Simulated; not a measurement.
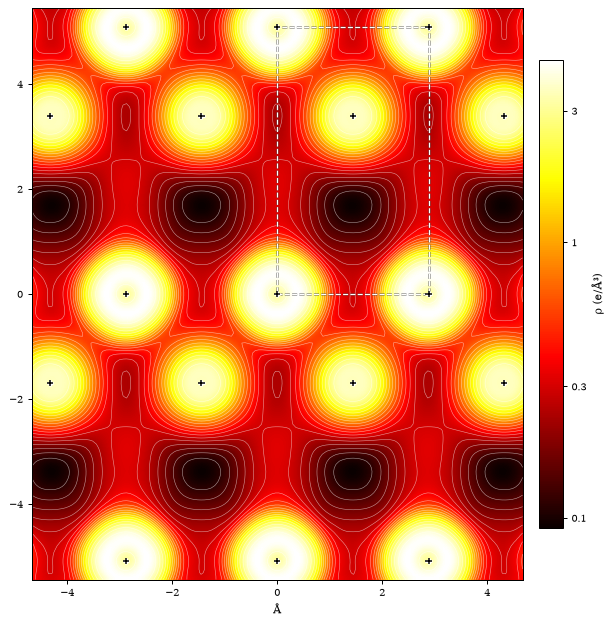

The valence pseudo-density on a plane through atoms (crosses mark nuclei in the plane).

Level of theory: Kohn-Sham DFT of a periodic cell, PBEsol, built-in PAW.

Candidates:
A. BiAu2, a = 7.83 Å, b = 7.83 Å, c = 7.83 Å, α = 90.00°, β = 90.00°, γ = 90.00°. Space group Fd-3m; computed pressure about 6 GPa in this cell.
B. TaN, a = 2.94 Å, b = 2.94 Å, c = 2.88 Å, α = 90.00°, β = 90.00°, γ = 120.00°. Space group P-6m2; computed pressure about −5 GPa in this cell.
C. Ge, a = 5.15 Å, b = 5.15 Å, c = 2.85 Å, α = 90.00°, β = 90.00°, γ = 90.00°. Space group I4₁/amd; a structure from a database of computed crystals, not necessarily the ambient phase; computed pressure about −2 GPa in this cell.

Which candidate gave the map?

Candidate B: TaN on the (110) plane of the conventional cell, which holds Ta and N. Ta–N (2.23 Å): ρ is about 0.55 e/Å³ halfway. Ta–Ta (2.88 Å): ρ at the midpoint is about 0.29 e/Å³.

Wall-clock times: PBEsol band structure (2 atoms), 5.5 s on one thread; PBEsol single point (2 runs, 2 to 6 atoms), 0.97 to 12 s each on 1 to 2 threads. They ran on Intel Xeon 6975P-C (Granite Rapids) or Intel Xeon at 2.3 GHz. Each time covers all that its run computed. The hosts were shared, and the program was a development build.
